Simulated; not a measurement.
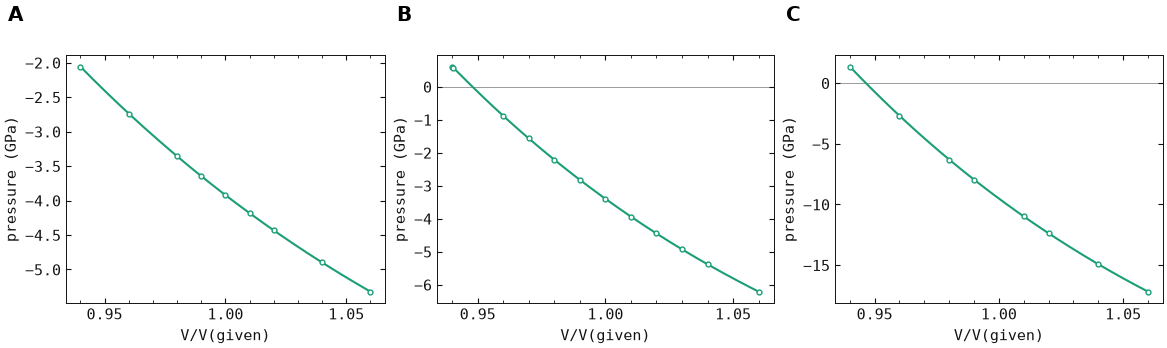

Each panel shows the pressure against V/V(given) for one of these solids: BaTiO₃, Pm-3m (No. 221), 12.9 Å³/atom; LiH, Fm-3m (No. 225), 8.4 Å³/atom; ZnSe, F-43m (No. 216), 22.8 Å³/atom.

How it was computed, with an electronic-structure code: periodic Kohn-Sham DFT of a crystal at fixed atoms, scaled to the stated factor times the given cell; pressure positive in compression. Level: LDA.

Match the panels to the solids.

A is LiH (pressure from −5.321 GPa to −2.056 GPa); B is ZnSe (pressure from −6.210 GPa to 0.613 GPa); C is BaTiO₃ (pressure from −17.2 GPa to 1.4 GPa).

For BaTiO₃, limits of the calculation: PAW files made with PBE; field gradient without spin-orbit coupling on heavy atoms; no spin-orbit coupling on heavy atoms.

For LiH, limits of the calculation: PAW files made with PBE; the volumes run don't bracket the minimum of the energy, so any equilibrium value is extrapolated.

For ZnSe, limits of the calculation: PAW files made with PBE.

Timing: 29 timed runs behind this (inputs of 2 to 5 atoms) took 0.59 to 17 s of wall time each (median 2.1 s), on 1 to 2 threads of Intel Xeon 6975P-C (Granite Rapids). The hosts were shared, so the times are rough. The program was a development build.
